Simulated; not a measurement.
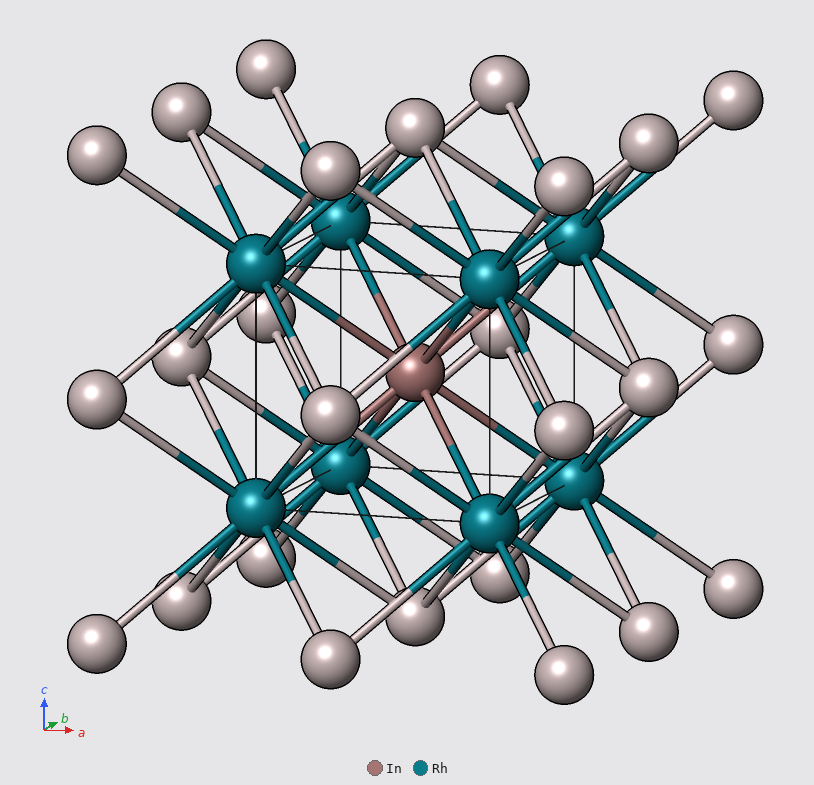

Crystal structure, ball-and-stick style, seen slightly off an axis. Lines trace the edges of the conventional unit cell. Outside the box, the atoms bonded to those within are drawn, in fainter colours. Cell: a = 3.20 Å, b = 3.20 Å, c = 3.20 Å, α = 90.00°, β = 90.00°, γ = 90.00°.

The structure comes from a structure as deposited in the Crystallography Open Database. Earlier steps of the study may have refined or changed the cell and positions. It went into a calculation with the program.

### What structure is drawn here?

Its composition is InRh. It belongs to space group Pm-3m (No. 221) and has a primitive cubic lattice. It belongs to the family called caesium chloride (CsCl, B2) type. The cell comprises 1 formula unit: 1 In, 1 Rh. Each In atom has eight Rh in a cubic arrangement at about 2.8 Å around it. The Rh atoms are each bonded to eight In in a cubic arrangement at about 2.8 Å. The bonds build a three-dimensional framework.

All computed values are from the program, DFT r2SCAN, scalar-relativistic, plane waves, PAW. Settings: a kinetic-energy cutoff of 500 eV, k-point mesh 14×14×14, Gaussian smearing of 0.1 eV, no spin polarisation.

### What is the electronic character?

A metal: bands cross the Fermi level.

### What charge does Bader's analysis assign to each element?

In +0.69 e; Rh -0.69 e.

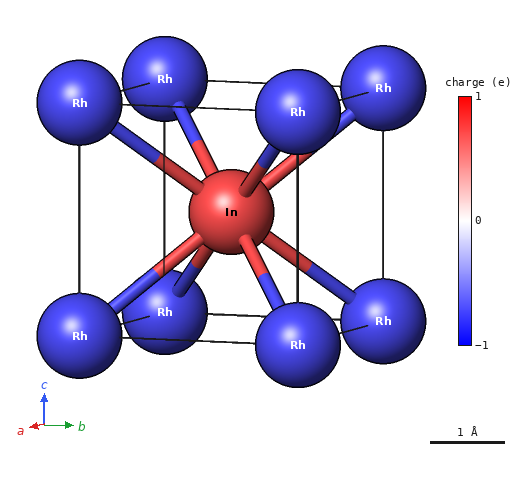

The atoms coloured by those charges. The run's cell of 2 atoms is drawn.

### Can this geometry be taken as optimised?

Yes. All forces vanish to within 0.01 eV/Å. The pressure is 0.0 GPa, close to zero.

A run of the r2SCAN single point behind this (2 atoms in its input) took 78 s (wall time) on one thread of Intel Xeon at 2.5 GHz (Skylake/Cascade Lake), with a peak memory of 0.49 GiB. Command: `dft run input.yaml --threads 1 --pin off --max-ram 2560MiB --backend cpu --events-out ev --progress --plain --runs-dir out`. The host was shared, so the time is rough. The program was a development build.
